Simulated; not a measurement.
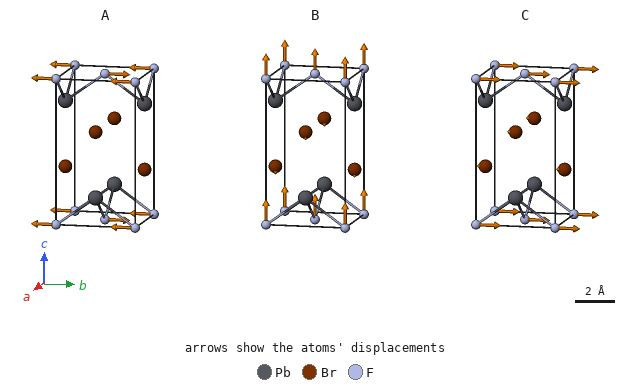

Modes of a crystal of PbBrF, space group P4/nmm (No. 129), at the zone centre (one member of each degenerate set). The orange arrows are the displacements of the atoms (eigenvector over the root of the mass), of arbitrary overall length and sign. The picture is a ball-and-stick view of the cell of the calculation, seen slightly off an axis. Only the shorter bonds are drawn.

These are results of DFT PBE+D3(BJ), scalar-relativistic, plane waves, PAW, not measurements.

Frequencies are those without the non-analytic (LO–TO) term.

Which are infrared-active and which Raman-active?

A is E_g, Raman-active by symmetry (224 cm⁻¹). B is A₂u, infrared-active by symmetry (259 cm⁻¹). C is E_u, infrared-active by symmetry (149 cm⁻¹). The crystal has a centre of inversion, so no mode is both.

Cost: the PBE+D3(BJ) phonon run behind this took 1.7 min on 2 threads of Arm Neoverse N1, with a peak memory of 0.57 GiB. The host was shared with other jobs. The program was a development build.
